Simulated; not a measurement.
System: ScCd.

```
Sc Cd
1.0
     3.48571    0.00000    0.00000
     0.00000    3.48571    0.00000
     0.00000    0.00000    3.48571
Sc Cd
1 1
Direct
  0.00000 0.00000 0.00000
  0.50000 0.50000 0.50000
```

Space group Pm-3m; computed without spin polarisation.

All numbers below come from DFT PBEsol, scalar-relativistic, plane waves, PAW.

Question: What can the converged valence pseudo-density and electron localisation function tell about the bonding?

Answer: Sc–Cd (3.02 Å): ρ is about 0.17 e/Å³ halfway; the ELF is about 0.30 at the midpoint (no shared electron pair shows on this line).

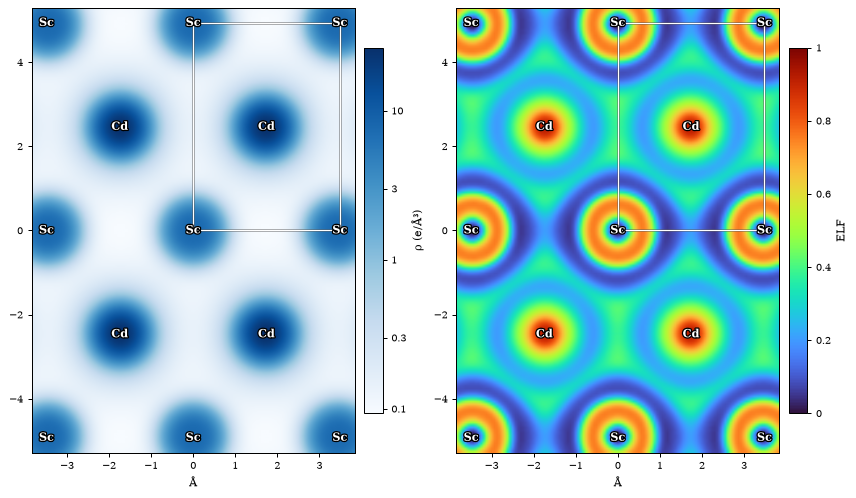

Computed valence pseudo-density and electron localisation function on the (011) plane of the conventional cell, in this order. 

Core electrons are frozen (PAW), and the valence fields are smoothed inside the atomic spheres.

Timing: the PBEsol cell relaxation behind this (2 atoms in its input) took 15 s (wall time) on one thread of Arm Neoverse V1, with a peak memory of 0.35 GiB. The host was shared with other jobs. The program was a development build.
